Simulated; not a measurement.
```
Ag Cl
1.0
     5.47000    0.00000    0.00000
     0.00000    5.47000    0.00000
     0.00000    0.00000    5.47000
Ag Cl
4 4
Direct
  0.00000 0.00000 0.00000
  0.50000 0.50000 0.00000
  0.50000 0.00000 0.50000
  0.00000 0.50000 0.50000
  0.50000 0.00000 0.00000
  0.00000 0.50000 0.00000
  0.00000 0.00000 0.50000
  0.50000 0.50000 0.50000
```

Space group Fm-3m; computed pressure about −4 GPa in this cell.

These are results of Kohn-Sham DFT of a periodic cell, LDA, built-in PAW, not measurements.

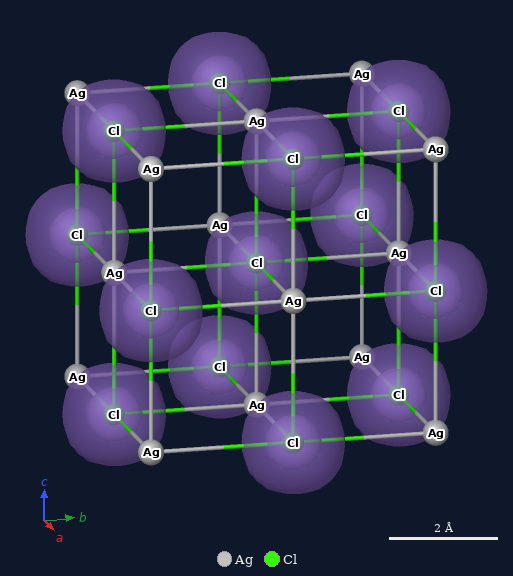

AgCl. Isosurface of the electron localisation function at 0.8 (purple), seen slightly off an axis. Only the valence region is drawn (cores and ρ < 0.01 e/Å³ removed). Sticks mark near contacts.

Core electrons are frozen (PAW), and the valence fields are smoothed inside the atomic spheres.

**Describe the localisation domains.**

The surface consists of four regions wrapped around Cl (the valence shell of each), counted in one cell of 8 atoms. Any copies at cell faces, edges or corners count once. Along the contacts the grid gives the following. Ag–Cl (2.73 Å): the ELF peaks at about 0.85 in the valence shell of Cl, 0.7 Å from its nucleus, and drops to about 0.10 between the two atoms: no shared electron pair shows on this line.

Timing: the LDA single point behind this (2 atoms in its input) needed 1.5 s of wall time on 2 threads of Intel Xeon Platinum 8259CL (Skylake/Cascade Lake), with a peak memory of 0.36 GiB. Launch command: `dft run input.yaml --threads 2 --pin off --max-ram 5632MiB --backend cpu --events-out ev --progress --plain --runs-dir out`. The host was shared, so the time is rough. The program was a development build.
